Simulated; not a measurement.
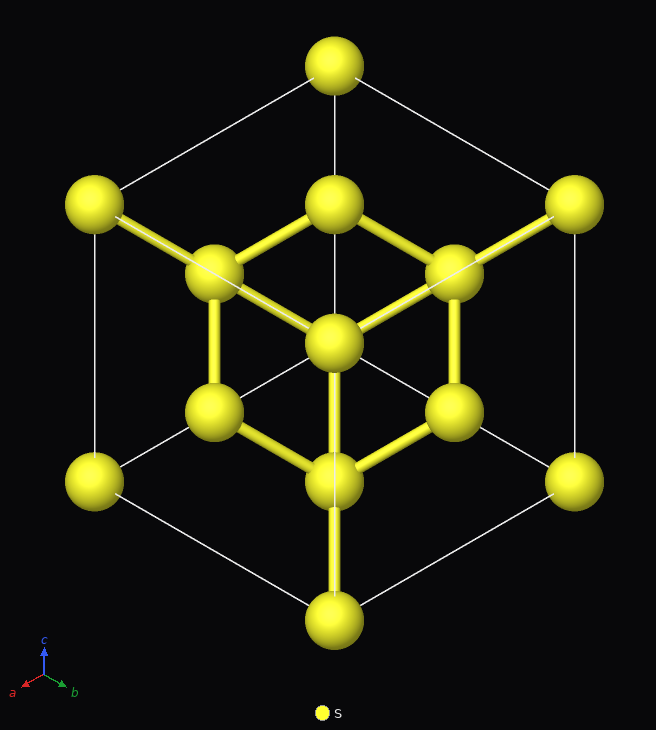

Crystal structure, ball-and-stick style, seen along [111]. The edges of the conventional unit cell are marked.

Cell parameters: a = 5.65 Å, b = 5.65 Å, c = 5.65 Å, α = 90.00°, β = 90.00°, γ = 90.00°.

The composition is S.

Question: What lattice type does the structure have?

Answer: Face-centred cubic.

Question: Describe the coordination of S.

Answer: Four S in a tetrahedral arrangement at about 2.4 Å.

Question: What extended units do the bonds make?

Answer: The bonds build a three-dimensional framework.

The cell started as a structure listed in the Materials Project, with elements exchanged, so it need not be a known form of the compound. The cell was then strained or its atoms displaced on purpose. The program was used for an electronic-structure calculation on it.

Run time: the PBE single point behind this (2 atoms in its input) took 6.9 s of wall time on one thread (processor not recorded). The program was a development build.
